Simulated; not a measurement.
A periodic structure is given below.

```
CELL_PARAMETERS angstrom
3.21493 0.00000 0.00000
-1.60747 2.78421 0.00000
0.00000 0.00000 16.15892
ATOMIC_POSITIONS crystal
W 0.00000 0.00000 0.50000
Se 0.33333 0.66667 0.59970
Se 0.33333 0.66667 0.40030
```

Q: What does this file describe?

A: Its composition is WSe₂. With Z = 1, the cell contains 1 W, 2 Se. W is coordinated by six Se in a trigonal prismatic arrangement at 2.46 Å. The Se atoms are each bonded to three W in a trigonal pyramidal arrangement at 2.46 Å. Some metal-metal contacts may not be counted. The contacts within bonding distance build WSe2 layers parallel to (001).

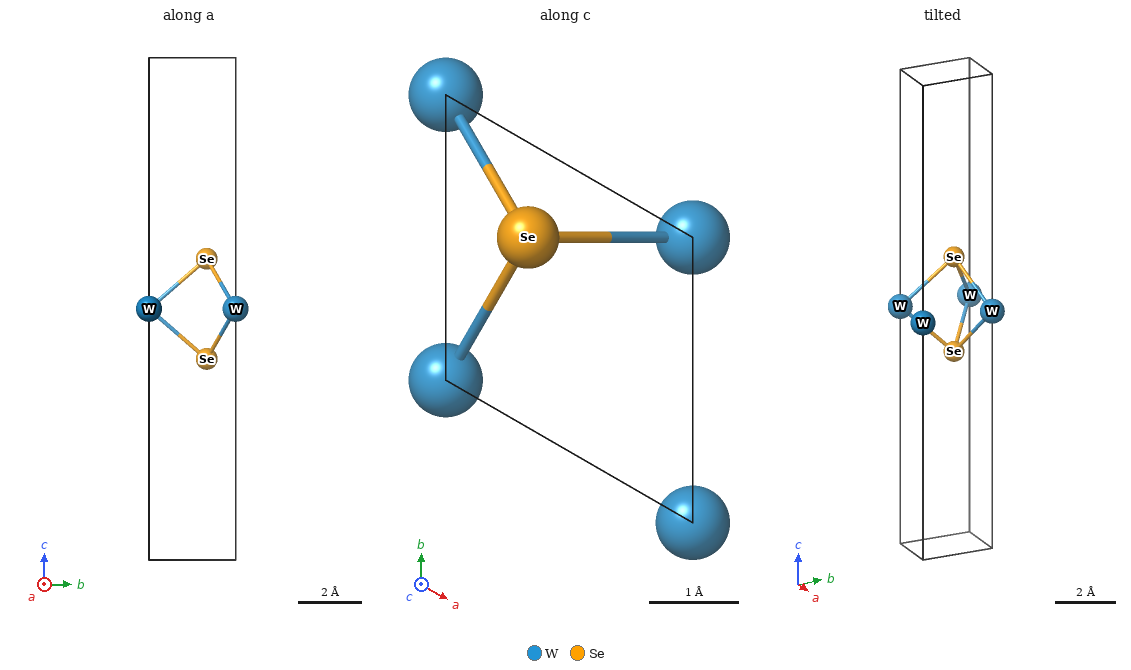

View along the a axis, along the c axis and slightly off an axis, drawn as a ball-and-stick model. The parallelepiped is the simulation cell.

It goes back to a structure listed in the Materials Project. The cell was then strained or its atoms displaced on purpose. It was run through an electronic-structure code as a DFT input.

At this level of theory the run's own cell isn't at rest (compressed, at 6 GPa and forces up to 1.8 eV/Å), so its distances can differ from those at equilibrium, the more so the softer the solid.

Cost: the r2SCAN single point behind this (3 atoms in its input) took 12 s of wall time on 2 threads of Arm Neoverse V2, with a peak memory of 0.66 GiB. The command was `dft run input.yaml --threads 2 --pin off --max-ram 5120MiB --backend cpu --events-out ev --progress --plain --runs-dir out`. The host was shared, so the time is rough. The program was a development build.
